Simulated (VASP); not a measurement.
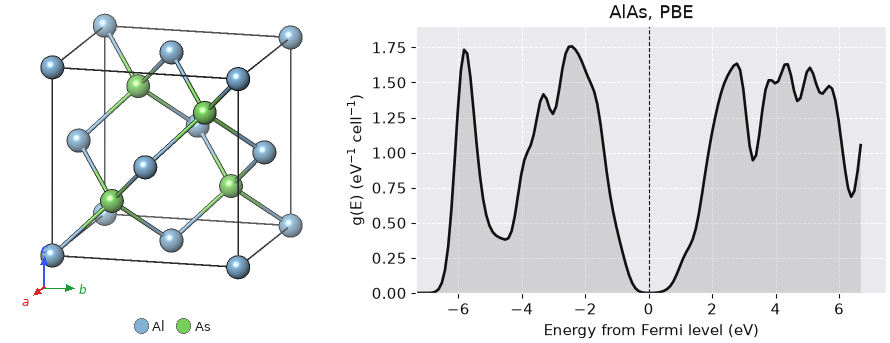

Density of states, beside the structure. Energies are counted from the Fermi level, put mid-gap where there is a gap. The DOS curve is built from the levels of the k mesh with Gaussians 0.55 eV wide, which also blur the band edges; ripples of that width can come from the mesh.

System: zincblende AlAs, space group F-43m (No. 216), 2 atoms in the primitive cell.

```cif
data_structure
_symmetry_space_group_name_H-M 'F-43m'
_symmetry_Int_Tables_number 216
_cell_length_a 5.6818
_cell_length_b 5.6818
_cell_length_c 5.6818
_cell_angle_alpha 90.000
_cell_angle_beta 90.000
_cell_angle_gamma 90.000
_cell_volume 183.42
loop_
_atom_site_label
_atom_site_type_symbol
_atom_site_symmetry_multiplicity
_atom_site_Wyckoff_symbol
_atom_site_fract_x
_atom_site_fract_y
_atom_site_fract_z
_atom_site_occupancy
Al1 Al 4 a 0.00000 0.00000 0.00000 1
As1 As 4 d 0.25000 0.25000 0.75000 1
```

Level of theory: PBE, VASP PAW PBE potentials, release 64 (Al, As), no spin polarisation, no spin-orbit coupling, 8×8×8 k mesh, 520 eV cutoff, Gaussian smearing of 0.03 eV; code VASP.

Metal or insulator, going by the density of states?

Answer. There is a gap; over the k points computed it is 1.45 eV (indirect; the smallest direct gap on the k mesh is 1.97 eV).

Spin-orbit coupling is left out, which matters for As. LDA, GGA and most meta-GGA functionals understate gaps. The cell was derived from a database entry in an earlier step, so it needn't be the measured one.

Timing: the PBE band structure behind this (2 atoms in its input) needed 49 s of wall time on one MPI rank of AMD EPYC 9R45 (Zen 5). The command was `mpirun -np 1 vasp_std > vasp.out`. The host was shared with other jobs.
